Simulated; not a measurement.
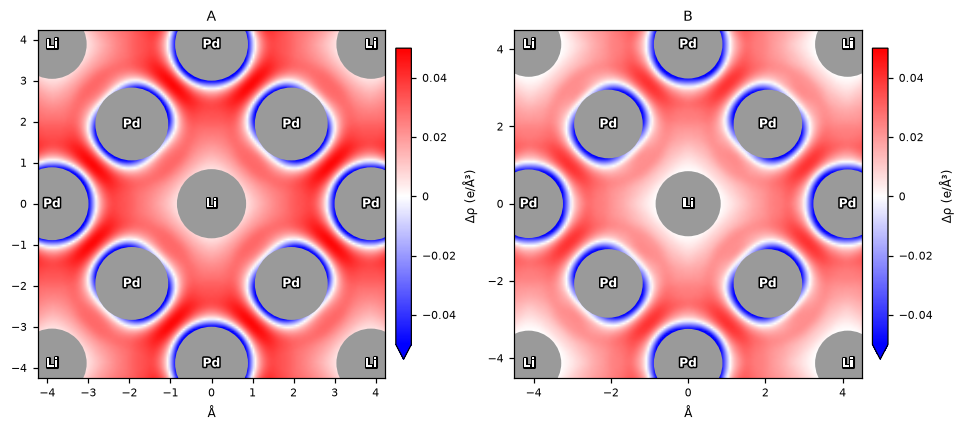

LiPd7: deformation density on the (100) plane of the conventional cell at two volumes, with the same fractional coordinates and one colour scale. Grey discs cover the cores.

Space group Fm-3m; spin-polarised. r2SCAN tends to overestimate the moments of metals. The cell comes from a database of computed structures, not from a measurement.

These are results of DFT r2SCAN, scalar-relativistic, plane waves, PAW, not measurements.

Which panel is the larger cell, by how much, and what changes?

Answer. B is the larger cell: B has 120 % of the volume of A.
From A to B, Li–Pd goes from 2.75 to 2.92 Å, and Δρ at its midpoint from +0.03 to +0.02 e/Å³.
From A to B, Pd–Pd goes from 2.75 to 2.92 Å, and Δρ at its midpoint from +0.05 to +0.04 e/Å³.
The pressure is 0 GPa in A and −18 GPa in B.
The rearranged charge is 0.33 e an atom in A and 0.32 e in B.
The net moment is 2.37 μB a cell in A and 2.53 μB in B.

Run times: of two timed runs behind this (inputs of 8 atoms), the shorter needed 2.5 min of wall time and the longer 2.7 min, on 2 threads of Arm Neoverse N1. The hosts were shared with other jobs. The program was a development build.
